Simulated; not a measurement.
System: Ga, space group I4/mmm (No. 139).

Starting cell:
```yaml
crystal:
  lattice:
    - [-1.40400, 1.40400, 2.22900]
    - [1.40400, -1.40400, 2.22900]
    - [1.40400, 1.40400, -2.22900]
  atoms:
    - { symbol: Ga, position: [0.00000, 0.00000, 0.00000] }
```

Calculation: deformation of a crystal at fixed volume, lengths along the axis scaled against those across it, fractional coordinates fixed, by plane-wave density functional theory with PAW datasets, free energies less that of the undisturbed cell, pressure positive in compression; scalar-relativistic. Level: LDA, no spin polarisation.

- wave cutoff: 420 eV
- k mesh: 26×26×26
- occupations: Gaussian
- smearing width: 0.15 eV
- k shift: (0, 0, 0) (mesh steps)
- start: as given
- path: tetragonal
- axis direction: (0, 0, 1) (Cartesian unit vector)

Predict the energy change and pressure against relative axial ratio. The relative axial ratio takes the values 0.85, 0.92, 0.96, 1.00, 1.05, 1.10, 1.20.

The energy change is 2.87 meV/atom at relative axial ratio 0.85 and 22.80 meV/atom at 1.20; the lowest computed point is at relative axial ratio 1.00 (0.00 meV/atom). The pressure goes from −1.602 GPa at relative axial ratio 0.85 to −0.567 GPa at 1.20, not monotonically, with a low of −1.649 GPa at 0.96.

```json
{"axial ratio relative to the start": "0.85", "energy change (meV/atom)": "2.87", "pressure (GPa)": "-1.602"}
{"axial ratio relative to the start": "0.92", "energy change (meV/atom)": "3.11", "pressure (GPa)": "-1.588"}
{"axial ratio relative to the start": "0.96", "energy change (meV/atom)": "0.99", "pressure (GPa)": "-1.649"}
{"axial ratio relative to the start": "1.00", "energy change (meV/atom)": "0.00", "pressure (GPa)": "-1.571"}
{"axial ratio relative to the start": "1.05", "energy change (meV/atom)": "0.63", "pressure (GPa)": "-1.582"}
{"axial ratio relative to the start": "1.10", "energy change (meV/atom)": "4.71", "pressure (GPa)": "-1.263"}
{"axial ratio relative to the start": "1.20", "energy change (meV/atom)": "22.80", "pressure (GPa)": "-0.567"}
```

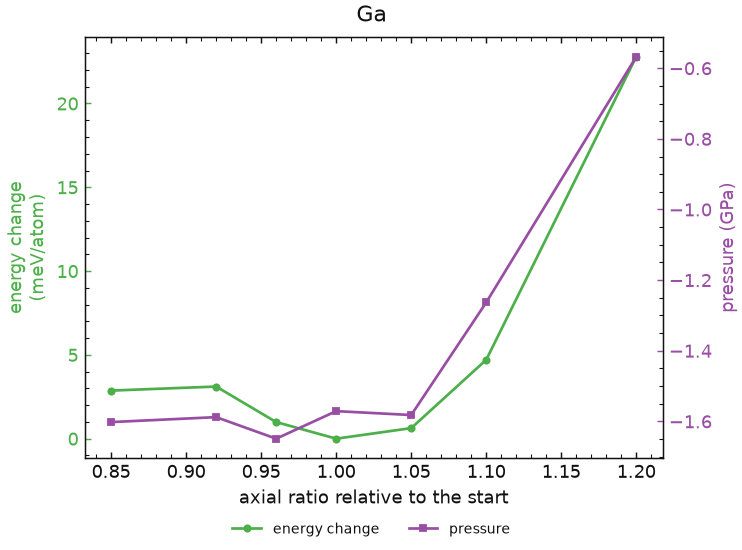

Limits of the calculation: reference crystal is not relaxed; the atomic fractions, and in a volume scan the shape, are frozen while scaling, which makes layered, chain and framework solids too stiff.

Timing: 7 of the runs behind this (LDA single point) needed 21 to 25 s of wall time each (median 23 s), on one thread (processor not recorded). The program was a development build.
